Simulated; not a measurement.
Structure data:

```
Th Ir
1.0
     7.64200    0.00000    0.00000
     0.00000    7.64200    0.00000
     0.00000    0.00000    7.64200
Th Ir
8 16
Direct
  0.50000 0.00000 0.50000
  0.25000 0.25000 0.25000
  0.50000 0.50000 0.00000
  0.25000 0.75000 0.75000
  0.00000 0.00000 0.00000
  0.75000 0.25000 0.75000
  0.00000 0.50000 0.50000
  0.75000 0.75000 0.25000
  0.12500 0.62500 0.12500
  0.12500 0.87500 0.37500
  0.37500 0.87500 0.12500
  0.37500 0.62500 0.37500
  0.12500 0.12500 0.62500
  0.12500 0.37500 0.87500
  0.37500 0.37500 0.62500
  0.37500 0.12500 0.87500
  0.62500 0.62500 0.62500
  0.62500 0.87500 0.87500
  0.87500 0.87500 0.62500
  0.87500 0.62500 0.87500
  0.62500 0.12500 0.12500
  0.62500 0.37500 0.37500
  0.87500 0.37500 0.12500
  0.87500 0.12500 0.37500
```

**Summarise the structure in words.**

The material is ThIr$_{2}$. The lattice is face-centred cubic and the space group Fd-3m (No. 227). The structure is of the kind named cubic Laves phase (C15, MgCu₂ type). In the cell are 8 Th, 16 Ir, which makes 8 formula units. Th is surrounded by twelve Ir and four Th (3.17 Å to Ir, 3.31 Å to Th). Ir is coordinated by six Th and six Ir (3.17 Å to Th, 2.70 Å to Ir). The bonds build a three-dimensional framework.

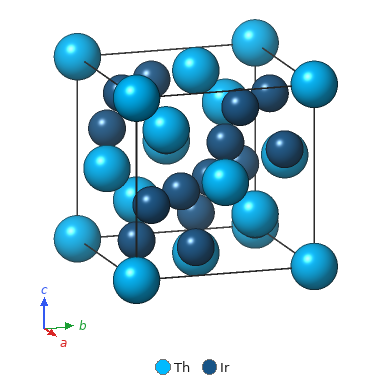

Shown here is a spheres-only view of the crystal, taken slightly off an axis. One conventional unit cell is outlined, and atoms on its boundary appear in each equivalent place.

Its origin is a structure as deposited in the Crystallography Open Database. Earlier steps of the study may have refined or changed the cell and positions. It went into a calculation with the program.

At this level of theory the cell isn't at rest (compressed, at 6 GPa), so its distances can differ from those at equilibrium, the more so the softer the solid.

Timing: the run behind this (6 atoms in its input) needed 21 s (wall time) on 2 threads (processor not recorded). The program was a development build.
